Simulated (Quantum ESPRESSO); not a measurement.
Run report: BaTiO₃, single-point calculation

The run: single-point calculation of BaTiO₃ (P4mm, 5 atoms in the cell). Method and program: Kohn-Sham DFT of a periodic cell, AM05, spin-orbit coupling, PseudoDojo 0.4 FR PBE standard, no spin polarisation (Quantum ESPRESSO 7.5).

The structure derives from an entry of the Crystallography Open Database. The volume is scaled by 1.06.

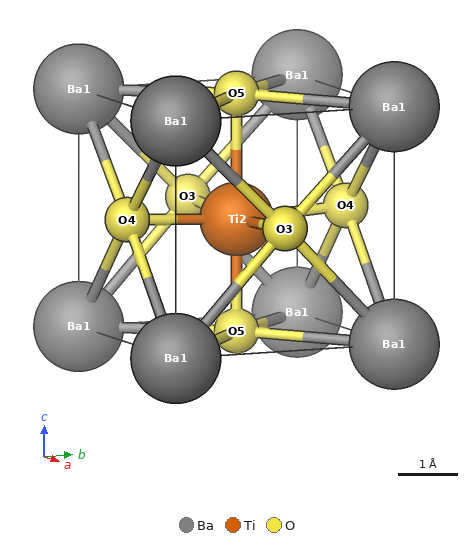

The structure (ball-and-stick view of the cell of the calculation, seen slightly off an axis; atoms are numbered from 1 in the order of the input).

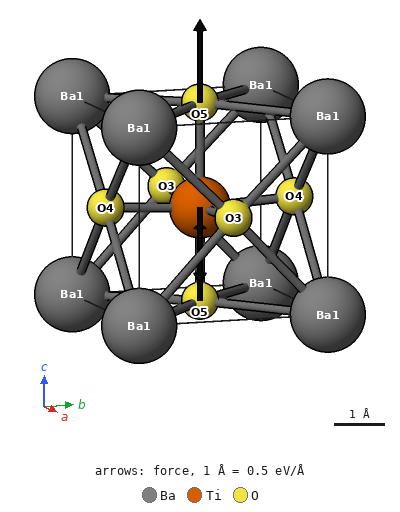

Forces on the atoms as black arrows (ball-and-stick view of the cell of the calculation, seen slightly off an axis; atoms are numbered from 1 in the order of the input); the smallest are left out. The largest act on O5 (0.87 eV/Å); Ti2 (0.80 eV/Å). The geometry is not a stationary point of this energy.

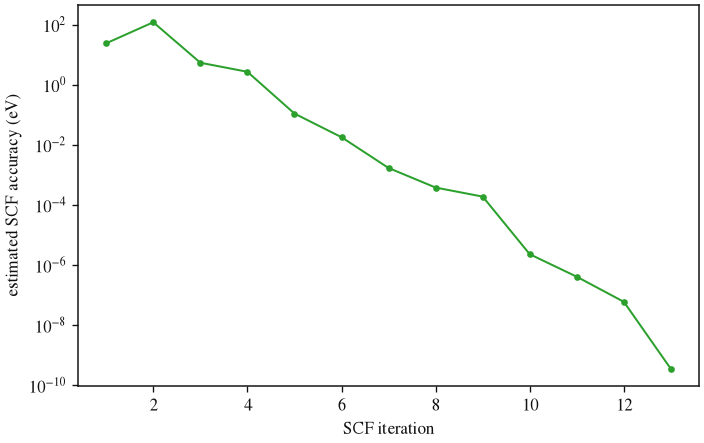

Convergence of the self-consistent field: estimated SCF accuracy against the iteration. The field takes 13 iterations in all.

The input and output of the run follow.

The input
```
&CONTROL
  calculation = 'scf'
  prefix = 'pwscf'
  outdir = './tmp'
  pseudo_dir = './pseudo'
  tprnfor = .true.
  tstress = .true.
  disk_io = 'nowf'
/
&SYSTEM
  ibrav = 0
  nat = 5
  ntyp = 3
  ecutwfc = 84
  nbnd = 56
  input_dft = 'XC-000I-000I-120L-135L-000I-000I'
  occupations = 'smearing'
  smearing = 'fd'
  degauss = 0.00367493
  noncolin = .true.
  lspinorb = .true.
/
&ELECTRONS
  conv_thr = 1d-09
  electron_maxstep = 120
  mixing_beta = 0.5
/
ATOMIC_SPECIES
Ba   137.3270 Ba.upf
Ti    47.8670 Ti.upf
O     15.9990 O.upf
CELL_PARAMETERS angstrom
   4.0782473671    0.0000000000    0.0000000000
   0.0000000000    4.0782473671    0.0000000000
   0.0000000000    0.0000000000    4.0968043205
ATOMIC_POSITIONS crystal
Ba     0.0000000000    0.0000000000    0.0000000000
Ti     0.5000000000    0.5000000000    0.4900000000
O      0.0000000000    0.5000000000    0.5170000000
O      0.5000000000    0.0000000000    0.5170000000
O      0.5000000000    0.5000000000    0.0190000000
K_POINTS automatic
3 3 3 0 0 0
```

Launch command:
```bash
OMP_NUM_THREADS=1 pw.x -in pw.in > pw.out
```

Output
```
This program is part of the open-source Quantum ESPRESSO suite
     for quantum simulation of materials; please cite
         "P. Giannozzi et al., J. Phys.:Condens. Matter 21 395502 (2009);
         "P. Giannozzi et al., J. Phys.:Condens. Matter 29 465901 (2017);
         "P. Giannozzi et al., J. Chem. Phys. 152 154105 (2020);
          URL
     in publications or presentations arising from this work. More details at

     IMPORTANT: XC functional enforced from input :
     Exchange-correlation= XC-000I-000I-120L-135L-000I-000I
                           (   0   0 120 135   0   0   0)
     Any further DFT definition will be discarded
     Please, verify this is what you really want

     Message from routine setup:
     using ibrav=0 with symmetry is DISCOURAGED, use correct ibrav instead

     G-vector sticks info
     --------------------
     sticks:   dense  smooth     PW     G-vecs:    dense   smooth      PW
     Sum        1597    1597    437                47849    47849    6947

     Using Slab Decomposition

     bravais-lattice index     =            0
     lattice parameter (alat)  =       7.7068  a.u.
     unit-cell volume          =     459.8212 (a.u.)^3
     number of atoms/cell      =            5
     number of atomic types    =            3
     number of electrons       =        40.00
     number of Kohn-Sham states=           56
     kinetic-energy cutoff     =      84.0000  Ry
     charge density cutoff     =     336.0000  Ry
     scf convergence threshold =      1.0E-09
     mixing beta               =       0.5000
     number of iterations used =            8  plain     mixing
     Exchange-correlation= XC-000I-000I-120L-135L-000I-000I
                           (   0   0 120 135   0   0   0)
     Non magnetic calculation with spin-orbit

     celldm(1)=   7.706771  celldm(2)=   0.000000  celldm(3)=   0.000000
     celldm(4)=   0.000000  celldm(5)=   0.000000  celldm(6)=   0.000000

     crystal axes: (cart. coord. in units of alat)
               a(1) = (   1.000000   0.000000   0.000000 )
               a(2) = (   0.000000   1.000000   0.000000 )
               a(3) = (   0.000000   0.000000   1.004550 )

     reciprocal axes: (cart. coord. in units 2 pi/alat)
               b(1) = (  1.000000  0.000000  0.000000 )
               b(2) = (  0.000000  1.000000  0.000000 )
               b(3) = (  0.000000  0.000000  0.995470 )

     PseudoPot. # 1 for Ba read from file:
     Ba.upf
     Pseudo is Norm-conserving + core correction, Zval = 10.0
     Generated using ONCVPSP code by D. R. Hamann
     Using radial grid of 1958 points, 10 beta functions with:
                l(1) =   0
                l(2) =   0
                l(3) =   1
                l(4) =   1
                l(5) =   1
                l(6) =   1
                l(7) =   2
                l(8) =   2
                l(9) =   2
               l(10) =   2

     PseudoPot. # 2 for Ti read from file:
     Ti.upf
     Pseudo is Norm-conserving + core correction, Zval = 12.0
     Generated using ONCVPSP code by D. R. Hamann
     Using radial grid of 1586 points, 10 beta functions with:
                l(1) =   0
                l(2) =   0
                l(3) =   1
                l(4) =   1
                l(5) =   1
                l(6) =   1
                l(7) =   2
                l(8) =   2
                l(9) =   2
               l(10) =   2

     PseudoPot. # 3 for O  read from file:
     O.upf
     Pseudo is Norm-conserving + core correction, Zval =  6.0
     Generated using ONCVPSP code by D. R. Hamann
     Using radial grid of  936 points,  8 beta functions with:
                l(1) =   0
                l(2) =   0
                l(3) =   1
                l(4) =   1
                l(5) =   1
                l(6) =   1
                l(7) =   2
                l(8) =   2

     atomic species   valence    mass     pseudopotential
     Ba               10.00   137.32700     Ba( 1.00)
     Ti               12.00    47.86700     Ti( 1.00)
     O                 6.00    15.99900     O ( 1.00)

      8 Sym. Ops. (no inversion) found

   Cartesian axes

     site n.     atom                  positions (alat units)
         1        Ba     tau(   1) = (   0.0000000   0.0000000   0.0000000  )
         2        Ti     tau(   2) = (   0.5000000   0.5000000   0.4922296  )
         3        O      tau(   3) = (   0.0000000   0.5000000   0.5193525  )
         4        O      tau(   4) = (   0.5000000   0.0000000   0.5193525  )
         5        O      tau(   5) = (   0.5000000   0.5000000   0.0190865  )

     number of k points=     6  Fermi-Dirac smearing, width (Ry)=  0.0037
                       cart. coord. in units 2pi/alat
        k(    1) = (   0.0000000   0.0000000   0.0000000), wk =   0.0370370
        k(    2) = (   0.0000000   0.0000000   0.3318235), wk =   0.0740741
        k(    3) = (   0.0000000   0.3333333   0.0000000), wk =   0.1481481
        k(    4) = (   0.0000000   0.3333333   0.3318235), wk =   0.2962963
        k(    5) = (   0.3333333   0.3333333   0.0000000), wk =   0.1481481
        k(    6) = (   0.3333333   0.3333333   0.3318235), wk =   0.2962963

     Dense  grid:    47849 G-vectors     FFT dimensions: (  45,  45,  45)

     WARNING: libxc functional with ID  120 depends
      on external parameters: check the user_guide of
      QE if you need to modify them or to check their
      default values.

     WARNING: libxc functional with ID  135 depends
      on external parameters: check the user_guide of
      QE if you need to modify them or to check their
      default values.

     Initial potential from superposition of free atoms

     starting charge      39.9818, renormalised to      40.0000
     Starting wfcs are   54 randomized atomic wfcs +    2 random wfcs

     Self-consistent Calculation

     iteration #  1     ecut=    84.00 Ry     beta= 0.50
     Davidson diagonalization with overlap
     ethr =  1.00E-02,  avg # of iterations =  6.0

     total energy              =    -273.13937815 Ry
     estimated scf accuracy    <       1.76473002 Ry

     iteration #  2     ecut=    84.00 Ry     beta= 0.50
     Davidson diagonalization with overlap
     ethr =  4.41E-03,  avg # of iterations =  2.2

     total energy              =    -272.29158921 Ry
     estimated scf accuracy    <       8.73924802 Ry

     iteration #  3     ecut=    84.00 Ry     beta= 0.50
     Davidson diagonalization with overlap
     ethr =  4.41E-03,  avg # of iterations =  2.2

     total energy              =    -273.90153000 Ry
     estimated scf accuracy    <       0.39704896 Ry

     iteration #  4     ecut=    84.00 Ry     beta= 0.50
     Davidson diagonalization with overlap
     ethr =  9.93E-04,  avg # of iterations =  2.7

     total energy              =    -273.82524598 Ry
     estimated scf accuracy    <       0.20193407 Ry

     iteration #  5     ecut=    84.00 Ry     beta= 0.50
     Davidson diagonalization with overlap
     ethr =  5.05E-04,  avg # of iterations =  2.0

     total energy              =    -273.86647477 Ry
     estimated scf accuracy    <       0.00840207 Ry

     iteration #  6     ecut=    84.00 Ry     beta= 0.50
     Davidson diagonalization with overlap
     ethr =  2.10E-05,  avg # of iterations =  8.5

     total energy              =    -273.86662509 Ry
     estimated scf accuracy    <       0.00133231 Ry

     iteration #  7     ecut=    84.00 Ry     beta= 0.50
     Davidson diagonalization with overlap
     ethr =  3.33E-06,  avg # of iterations =  5.2

     total energy              =    -273.86690889 Ry
     estimated scf accuracy    <       0.00012452 Ry

     iteration #  8     ecut=    84.00 Ry     beta= 0.50
     Davidson diagonalization with overlap
     ethr =  3.11E-07,  avg # of iterations =  2.0

     total energy              =    -273.86691646 Ry
     estimated scf accuracy    <       0.00002802 Ry

     iteration #  9     ecut=    84.00 Ry     beta= 0.50
     Davidson diagonalization with overlap
     ethr =  7.00E-08,  avg # of iterations =  1.0

     total energy              =    -273.86691232 Ry
     estimated scf accuracy    <       0.00001373 Ry

     iteration # 10     ecut=    84.00 Ry     beta= 0.50
     Davidson diagonalization with overlap
     ethr =  3.43E-08,  avg # of iterations =  1.8

     total energy              =    -273.86691480 Ry
     estimated scf accuracy    <       0.00000017 Ry

     iteration # 11     ecut=    84.00 Ry     beta= 0.50
     Davidson diagonalization with overlap
     ethr =  4.30E-10,  avg # of iterations =  2.3

     total energy              =    -273.86691483 Ry
     estimated scf accuracy    <       0.00000003 Ry

     iteration # 12     ecut=    84.00 Ry     beta= 0.50
     Davidson diagonalization with overlap
     ethr =  7.10E-11,  avg # of iterations =  1.5

     total energy              =    -273.86691483 Ry
     estimated scf accuracy    <          4.4E-09 Ry

     iteration # 13     ecut=    84.00 Ry     beta= 0.50
     Davidson diagonalization with overlap
     ethr =  1.10E-11,  avg # of iterations =  1.8

     End of self-consistent calculation

          k = 0.0000 0.0000 0.0000 (  6031 PWs)   bands (ev):

   -47.1108 -47.1108 -23.8007 -23.8007 -23.1500 -23.1500 -23.1374 -23.1374
   -15.2357 -15.2357  -7.1386  -7.1386  -6.4828  -6.4828  -6.4257  -6.4257
    -1.8153  -1.8153   0.1132   0.1132   0.1146   0.1146   7.0861   7.0861
     7.2715   7.2715   7.2790   7.2790   8.4114   8.4114   8.4235   8.4235
     8.5075   8.5075   9.1689   9.1689   9.2845   9.2845   9.2957   9.2957
    11.2096  11.2096  11.4053  11.4053  11.4282  11.4282  13.2306  13.2306
    13.3324  13.3324  14.4627  14.4627  14.5204  14.5204  16.1732  16.1732

          k = 0.0000 0.0000 0.3318 (  5978 PWs)   bands (ev):

   -47.1103 -47.1103 -23.8095 -23.8095 -23.1689 -23.1689 -23.1362 -23.1362
   -15.1706 -15.1706  -7.2054  -7.2054  -6.4044  -6.4044  -6.3805  -6.3805
    -1.6812  -1.6812   0.2295   0.2295   0.3265   0.3265   6.0167   6.0167
     6.9543   6.9543   7.0007   7.0007   7.7649   7.7649   7.8453   7.8453
     7.9397   7.9397   7.9711   7.9711   8.9323   8.9323   8.9778   8.9778
    11.3091  11.3091  12.5326  12.5326  12.5563  12.5563  13.2319  13.2319
    14.7742  14.7742  15.8489  15.8489  16.0996  16.0996  17.5544  17.5545

          k = 0.0000 0.3333 0.0000 (  5960 PWs)   bands (ev):

   -47.1102 -47.1102 -23.8095 -23.8090 -23.1631 -23.1623 -23.1439 -23.1437
   -15.1680 -15.1680  -7.2374  -7.2349  -6.4462  -6.4459  -6.3027  -6.3002
    -1.6840  -1.6801   0.2357   0.2357   0.3160   0.3174   6.0585   6.0619
     6.9570   6.9571   7.0035   7.0046   7.6767   7.7128   7.8807   7.8880
     7.9565   7.9567   8.0722   8.0950   8.7531   8.7551   8.8593   8.8646
    11.4971  11.4984  12.4598  12.4644  12.4860  12.4941  13.3006  13.3039
    14.6918  14.6962  15.8898  15.8921  16.0895  16.1034  17.5610  17.5621

          k = 0.0000 0.3333 0.3318 (  5985 PWs)   bands (ev):

   -47.1097 -47.1097 -23.8177 -23.8172 -23.1771 -23.1762 -23.1475 -23.1472
   -15.1190 -15.1190  -6.9687  -6.9646  -6.4712  -6.4669  -6.3555  -6.3555
    -1.7082  -1.7007   0.1364   0.1449   0.3175   0.3192   5.7535   5.7567
     6.1183   6.1226   6.3814   6.3910   6.9879   6.9888   7.2840   7.2848
     8.1893   8.1907   8.2075   8.2091   8.6111   8.6221   9.1739   9.1748
    12.4726  12.4751  12.5805  12.5830  12.8445  12.8497  13.9009  13.9009
    15.8900  15.8924  16.6582  16.6620  17.5255  17.5663  17.8390  17.8855

          k = 0.3333 0.3333 0.0000 (  5992 PWs)   bands (ev):

   -47.1097 -47.1097 -23.8176 -23.8169 -23.1669 -23.1669 -23.1588 -23.1580
   -15.1167 -15.1167  -7.0054  -7.0015  -6.4155  -6.4152  -6.3651  -6.3626
    -1.7227  -1.6966   0.1228   0.1380   0.2921   0.3382   5.7503   5.7540
     6.2449   6.2463   6.3121   6.3149   7.0169   7.0233   7.2984   7.2997
     7.9509   7.9625   8.3376   8.3508   8.5536   8.5557   9.2458   9.2469
    12.4227  12.4424  12.5588  12.5630  12.8476  12.8520  13.8768  13.8864
    15.8988  15.9012  16.6755  16.6922  17.5782  17.5923  17.7962  17.8111

          k = 0.3333 0.3333 0.3318 (  5974 PWs)   bands (ev):

   -47.1092 -47.1092 -23.8254 -23.8247 -23.1777 -23.1768 -23.1655 -23.1655
   -15.0750 -15.0750  -6.6748  -6.6708  -6.3804  -6.3791  -6.3260  -6.3258
    -1.9878  -1.9537  -0.2651  -0.2640  -0.0141   0.0264   5.6398   5.6412
     6.2091   6.2205   6.2428   6.2447   6.6600   6.6661   7.0685   7.0877
     7.2446   7.2453   8.9873   8.9931   9.0350   9.0358   9.2474   9.2481
    12.9657  12.9760  13.0030  13.0050  13.0204  13.0330  15.7616  15.7675
    15.8135  15.8158  16.9018  16.9208  17.0166  17.0341  17.1320  17.1617

     the Fermi energy is    10.2971 ev

!    total energy              =    -273.86691483 Ry
     estimated scf accuracy    <          2.6E-11 Ry
     smearing contrib. (-TS)   =      -0.00000000 Ry
     internal energy E=F+TS    =    -273.86691483 Ry

     The total energy is F=E-TS. E is the sum of the following terms:
     one-electron contribution =     -76.63311209 Ry
     hartree contribution      =      60.67662145 Ry
     xc contribution           =     -54.89222365 Ry
     ewald contribution        =    -203.01820054 Ry

     convergence has been achieved in  13 iterations

     Forces acting on atoms (cartesian axes, Ry/au):

     atom    1 type  1   force =     0.00000000    0.00000000   -0.00095457
     atom    2 type  2   force =     0.00000000    0.00000000   -0.03121286
     atom    3 type  3   force =     0.00000000    0.00000000   -0.00080140
     atom    4 type  3   force =     0.00000000    0.00000000   -0.00080140
     atom    5 type  3   force =     0.00000000    0.00000000    0.03377023

     Total force =     0.046009     Total SCF correction =     0.000002

     Computing stress (Cartesian axis) and pressure

          total   stress  (Ry/bohr**3)                   (kbar)     P=     -105.16
  -0.00073344   0.00000000   0.00000000         -107.89        0.00        0.00
   0.00000000  -0.00073344   0.00000000            0.00     -107.89        0.00
   0.00000000   0.00000000  -0.00067761            0.00        0.00      -99.68

=------------------------------------------------------------------------------=
   JOB DONE.
=------------------------------------------------------------------------------=
```

Results in brief

- outcome: converged
- space group (tolerance 0.01 Å): P4mm (99)
- electrons treated: 40
- free energy: −3726.1492 eV
- Fermi energy: 10.297 eV
- gap on the k-point mesh: 1.91 eV
- pressure: −10.52 GPa
- largest force (length of the vector): 0.868 eV/Å
- hardware: 1 thread of AMD EPYC (Zen 3), 24 GiB of memory available, shared host
- wall time: 61 s
- peak memory: 0.25 GiB

Notes

Further notes kept with the run: potentials made for another functional. Points of doubt noted for this run: coarse mesh; potentials made for another functional. The cell is under a tension of 10.5 GPa at this level, so it is not at its volume of zero pressure.
